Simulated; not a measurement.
**What a change does: geometry relaxation on ZrS**

System: ZrS (Fm-3m, 2 atoms in the cell).
Method of run A: DFT PBEsol, scalar-relativistic, plane waves, PAW, no spin polarisation.

The structure derives from an entry of the Crystallography Open Database. Text and figures count atoms from 1; the logs count them from 0 in places.

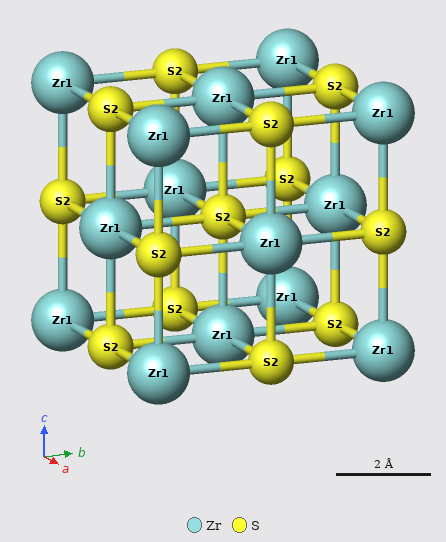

Fig. 1: The structure as given in the input (ball-and-stick view of the cell 4 times as large as that of the calculation, set on its symmetry axes, seen slightly off an axis; atoms are numbered from 1 in the order of the input).

## Input file, run A
```yaml
crystal:
  lattice:
    - [0.0, 2.625, 2.625]
    - [2.625, 0.0, 2.625]
    - [2.625, 2.625, 0.0]
  atoms:
    - { symbol: Zr, position: [0.0, 0.0, 0.0] }
    - { symbol: S, position: [0.5, 0.5, 0.5] }
basis:
  ecutwfc: 420
kpoints:
  mp_grid: { grid: [14, 14, 14] }
hamiltonian:
  xc: pbesol
scf:
  occupations: { method: gaussian, width: 0.1 }
output:
  forces: true
  stress: true
  eigenvalues: true
relax:
  adjacent_minimum: "off"
  f_tol: 0.01
  max_steps: 60
  cell: { stress_tol: 0.05 }
```

Command:
```bash
dft run input.yaml --threads 1 --pin off --max-ram 2560MiB --backend cpu --events-out ev --progress --plain --runs-dir out
```

Hardware: 1 thread of Intel Xeon @ 2.50GHz (Skylake/Cascade Lake), 189 GiB of memory available, shared host.

## Output, shortened to warnings, some set-up lines, iterations and results (run A)
```
Basis set: ecut = 420 eV, 725 PW (Γ), exchange–correlation on 50×50×50 points (8 copies of the dense FFT grid, shifted against one another)
Symmetry: 48 space group operations
k-points: 104 of 2744
Initial density: superposition of atomic densities (neutral atoms: chi_scale 0, normalization atom), corrected by the library's trained network
[...]
SCF iter   1: F=—  HF=-5016.573302 eV  |F-HF|=—  |Δ(HF+E_count)|=         —  Δρ=3.85e-3  dr2=6.44e-3  ethr=1.77e-3  ⟨swp⟩=5.3  Hψ=16953  notcnv=0
SCF iter   2: F=—  HF=-5016.570310 eV  |F-HF|=—  |Δ(HF+E_count)|=   2.99e-3  Δρ=2.56e-3  dr2=2.83e-3  ethr=3.58e-5  ⟨swp⟩=1.4  Hψ=2706  notcnv=0
SCF iter   3: F=—  HF=-5016.569528 eV  |F-HF|=—  |Δ(HF+E_count)|=   7.82e-4  Δρ=6.39e-4  dr2=1.05e-4  ethr=1.57e-5  ⟨swp⟩=2.8  Hψ=2392  notcnv=0
SCF iter   4: F=—  HF=-5016.569499 eV  |F-HF|=—  |Δ(HF+E_count)|=   2.95e-5  Δρ=1.97e-4  dr2=9.01e-6  ethr=5.81e-7  ⟨swp⟩=2.7  Hψ=2373  notcnv=0
SCF iter   5: F=—  HF=-5016.569517 eV  |F-HF|=—  |Δ(HF+E_count)|=   1.81e-5  Δρ=3.38e-5  dr2=5.02e-7  ethr=5.00e-8  ⟨swp⟩=2.3  Hψ=2459  notcnv=0
[... 23 lines ...]
SCF iter   3: F=—  HF=-5016.605357 eV  |F-HF|=—  |Δ(HF+E_count)|=   3.37e-8  Δρ=3.08e-6  dr2=8.73e-10  ethr=1.27e-10  ⟨swp⟩=3.0  Hψ=2728  notcnv=0
SCF iter   4: F=—  HF=-5016.605357 eV  |F-HF|=—  |Δ(HF+E_count)|=  1.33e-10  Δρ=1.32e-6  dr2=2.40e-10  ethr=4.85e-12  ⟨swp⟩=1.0  Hψ=1768  notcnv=0
SCF iter   5: F=-5016.605357 eV  HF=-5016.605357 eV  |F-HF|=9.09e-13  |Δ(HF+E_count)|=  9.09e-13  Δρ=4.36e-7  dr2=1.26e-11  ethr=1.00e-12  ⟨swp⟩=4.0  Hψ=7288  notcnv=0
SCF 5 converged in 5 iterations: F = -5016.605357 eV  dr2 = 1.26e-11
relax step   5: F+E_penalty+E_count = -5016.60535740 eV  Δ(F+E_penalty+E_count) = +2.410e-4 eV  max|allowed force component| = 1.512e-29 eV/Å  Δτ_max = 0.0000 Å  P = -0.011 …
basis re-selected at this cell: Δ(F+E_penalty+E_count) = +2.410e-4 eV, ΔP = -0.002 GPa vs the last step (what re-selecting the basis moved, of the pressure what is left beyond the Pulay correction that the steps carried, after the strain that the cell walked since its last selection, with what the …
SCF converged after 5 iterations
Free energy (F): -5016.605357 eV
Harris-Foulkes:  -5016.605357 eV  (|F-HF|=9.09e-13)
Internal energy: -5016.598139 eV  (E = F + TS)
E sigma→0 (E₀):  -5016.601748 eV
Entropy (-TS):   -0.007219 eV (-3.609 meV/atom)
Fermi energy:    15.279341 eV
--- Per-component energies (eV) ---
  E_band       = -60.136065
  E_kinetic    = 446.500839
  E_local      = -672.137701  (includes V_loc(G=0)·N_el)
  E_nonlocal   = 109.510580
  E_hartree    = 212.249113
  E_xc         = -259.672012
  E_vxc        = -281.910438  (∫ρ·V_xc dr)
  E_paw        = -3484.435014  (= ΣΔE_a)
  E_vpaw       = -86.597579  (= ΣTr[D̂ρ^β])
  E_aug_tail   = 0.000027  (compensation charges beyond the density's cutoff)
  E_ewald      = -1368.841642
  E_core_change = 0.227670  (= ΣΔE_core)
  E_smearing   = -0.007219  (= −TS)
  E_closure    = -0.000000  (closes the sum)
  Σ components = -5016.605357   (vs F -5016.605357, Δ=0.00e0)
--- Forces (eV/Å), atoms counted from 1 ---
  atom   1  Zr    -0.00000000     0.00000000    -0.00000000
  atom   2  S      0.00000000    -0.00000000    -0.00000000
  max |Σ_I F_I| component: 2.14e-29 eV/Å
--- Stress (GPa, compression-positive) ---
       -0.010585      -0.000000      -0.000000
       -0.000000      -0.010585      -0.000000
       -0.000000      -0.000000      -0.010585
  P = ⅓ Tr σ = -0.0106 GPa (-0.106 kbar)
--- Relaxed structure (4 steps of the walk, 4 accepted, 1 SCFs on fresh bases) ---
  F+E_penalty+E_count = -5016.60535740 eV   max|allowed force component| = 1.512e-29 eV/Å   (the final SCF, on the basis selected at the relaxed cell)
  cell:  # Å, volume = 34.4700 Å³
    - [-4.7769114361961923e-35, 2.5830753475053627, 2.5830753475053627]
    - [2.5830753475053627, -4.299220137219996e-34, 2.5830753475053627]
    - [2.5830753475053627, 2.5830753475053627, -3.3119918213821335e-34]
  atoms:
    - { symbol: Zr, position: [-1.8342189946542726e-35, 1.6813674117664117e-35, 1.6813674117663535e-35] }
    - { symbol: S, position: [0.49999999999999994, 0.49999999999999994, 0.49999999999999994] }
```

Run B used a changed input.

## The two runs side by side

| quantity | run A | run B |
| --- | --- | --- |
| outcome | converged | converged |
| free energy per atom (eV) | −2508.3027 | −2475.0956 |
| energy per atom, smearing taken to zero (eV) | −2508.3009 | −2475.0938 |
| gap on the mesh (eV) | 0.00 | 0.00 |
| pressure (GPa) | −0.01 | −0.01 |
| volume per atom (Å³) | 17.23 | 16.91 |
| largest force (eV/Å) | 0.000 | 0.000 |
| SCF iterations | 23 | 28 |
| irreducible k-points | 104 | 104 |
| wall time (shared host) | 38 s | 46 s |

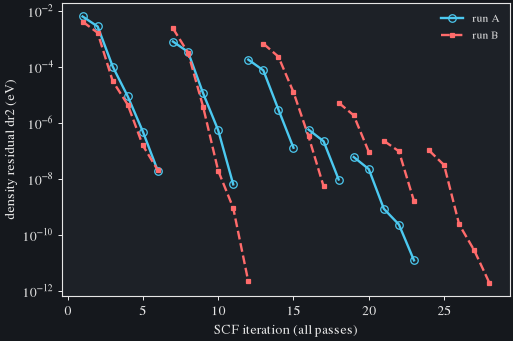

Fig. 2: Convergence of the two runs: density residual dr2 against the SCF iteration. A break in a curve parts two SCF passes. Run A takes 23 iterations in all, and run B takes 28.

What was changed in the input?

The change (lines with − go, lines with + come):
```diff
-  xc: pbesol
+  xc: lda
```

The total energies belong to different methods, so their difference says nothing on which is more stable or more accurate. The volume per atom goes from 17.23 to 16.91 Å³. The functional changes from PBEsol to LDA. The SCF takes 28 iterations over all geometry steps against 23.

## Output, shortened to warnings, some set-up lines, iterations and results (run B)
```
Basis set: ecut = 420 eV, 725 PW (Γ)
Symmetry: 48 space group operations
k-points: 104 of 2744
Initial density: superposition of atomic densities (neutral atoms: chi_scale 0, normalization atom), corrected by the library's trained network
[...]
SCF iter   1: F=—  HF=-4950.122994 eV  |F-HF|=—  |Δ(HF+E_count)|=         —  Δρ=5.27e-3  dr2=4.21e-3  ethr=1.77e-3  ⟨swp⟩=5.2  Hψ=16995  notcnv=0
SCF iter   2: F=—  HF=-4950.120855 eV  |F-HF|=—  |Δ(HF+E_count)|=   2.14e-3  Δρ=3.16e-3  dr2=1.69e-3  ethr=2.34e-5  ⟨swp⟩=1.6  Hψ=2712  notcnv=0
SCF iter   3: F=—  HF=-4950.120456 eV  |F-HF|=—  |Δ(HF+E_count)|=   4.00e-4  Δρ=3.82e-4  dr2=3.16e-5  ethr=9.39e-6  ⟨swp⟩=1.5  Hψ=1646  notcnv=0
SCF iter   4: F=—  HF=-4950.120446 eV  |F-HF|=—  |Δ(HF+E_count)|=   9.19e-6  Δρ=1.50e-4  dr2=4.53e-6  ethr=1.76e-7  ⟨swp⟩=2.3  Hψ=2074  notcnv=0
SCF iter   5: F=—  HF=-4950.120445 eV  |F-HF|=—  |Δ(HF+E_count)|=   9.38e-7  Δρ=2.49e-5  dr2=1.60e-7  ethr=2.52e-8  ⟨swp⟩=2.5  Hψ=2338  notcnv=0
[... 30 lines ...]
SCF iter   3: F=—  HF=-4950.191203 eV  |F-HF|=—  |Δ(HF+E_count)|=   4.62e-8  Δρ=9.47e-7  dr2=2.41e-10  ethr=1.77e-10  ⟨swp⟩=1.0  Hψ=1768  notcnv=0
SCF iter   4: F=—  HF=-4950.191203 eV  |F-HF|=—  |Δ(HF+E_count)|=  1.09e-11  Δρ=3.17e-7  dr2=2.88e-11  ethr=1.00e-12  ⟨swp⟩=6.4  Hψ=6748  notcnv=0
SCF iter   5: F=-4950.191203 eV  HF=-4950.191203 eV  |F-HF|=1.82e-12  |Δ(HF+E_count)|=  1.82e-12  Δρ=8.79e-8  dr2=2.01e-12  ethr=1.00e-12  ⟨swp⟩=5.0  Hψ=5464  notcnv=0
SCF 6 converged in 5 iterations: F = -4950.191203 eV  dr2 = 2.01e-12
relax step   6: F+E_penalty+E_count = -4950.19120288 eV  Δ(F+E_penalty+E_count) = +3.703e-4 eV  max|allowed force component| = 1.167e-30 eV/Å  Δτ_max = 0.0000 Å  P = -0.008 …
basis re-selected at this cell: Δ(F+E_penalty+E_count) = +3.703e-4 eV, ΔP = -0.007 GPa vs the last step (what re-selecting the basis moved, of the pressure what is left beyond the Pulay correction that the steps carried, after the strain that the cell walked since its last selection, with what the …
SCF converged after 5 iterations
Free energy (F): -4950.191203 eV
Harris-Foulkes:  -4950.191203 eV  (|F-HF|=1.82e-12)
Internal energy: -4950.184161 eV  (E = F + TS)
E sigma→0 (E₀):  -4950.187682 eV
Entropy (-TS):   -0.007041 eV (-3.521 meV/atom)
Fermi energy:    15.448775 eV
--- Per-component energies (eV) ---
  E_band       = -56.813634
  E_kinetic    = 448.823174
  E_local      = -666.389128  (includes V_loc(G=0)·N_el)
  E_nonlocal   = 112.939831
  E_hartree    = 210.129407
  E_xc         = -260.443412
  E_vxc        = -283.239143  (∫ρ·V_xc dr)
  E_paw        = -3418.244696  (= ΣΔE_a)
  E_vpaw       = -89.207190  (= ΣTr[D̂ρ^β])
  E_aug_tail   = 0.000025  (compensation charges beyond the density's cutoff)
  E_ewald      = -1377.522961
  E_core_change = 0.523598  (= ΣΔE_core)
  E_smearing   = -0.007041  (= −TS)
  E_closure    = 0.000000  (closes the sum)
  Σ components = -4950.191203   (vs F -4950.191203, Δ=0.00e0)
--- Forces (eV/Å), atoms counted from 1 ---
  atom   1  Zr    -0.00000000     0.00000000    -0.00000000
  atom   2  S      0.00000000    -0.00000000     0.00000000
  max |Σ_I F_I| component: 1.87e-30 eV/Å
--- Stress (GPa, compression-positive) ---
       -0.007574      -0.000000      -0.000000
       -0.000000      -0.007574       0.000000
       -0.000000       0.000000      -0.007574
  P = ⅓ Tr σ = -0.0076 GPa (-0.076 kbar)
--- Relaxed structure (5 steps of the walk, 5 accepted, 1 SCFs on fresh bases) ---
  F+E_penalty+E_count = -4950.19120288 eV   max|allowed force component| = 1.167e-30 eV/Å   (the final SCF, on the basis selected at the relaxed cell)
  cell:  # Å, volume = 33.8224 Å³
    - [4.277577349518312e-33, 2.5667964885135106, 2.5667964885135106]
    - [2.5667964885135106, 3.819391942422081e-33, 2.5667964885135106]
    - [2.5667964885135106, 2.5667964885135106, 6.617068833135306e-34]
  atoms:
    - { symbol: Zr, position: [-6.572618064177329e-35, 2.90418007486844e-35, 6.266914898401195e-35] }
    - { symbol: S, position: [0.5, 0.5, 0.5] }
```
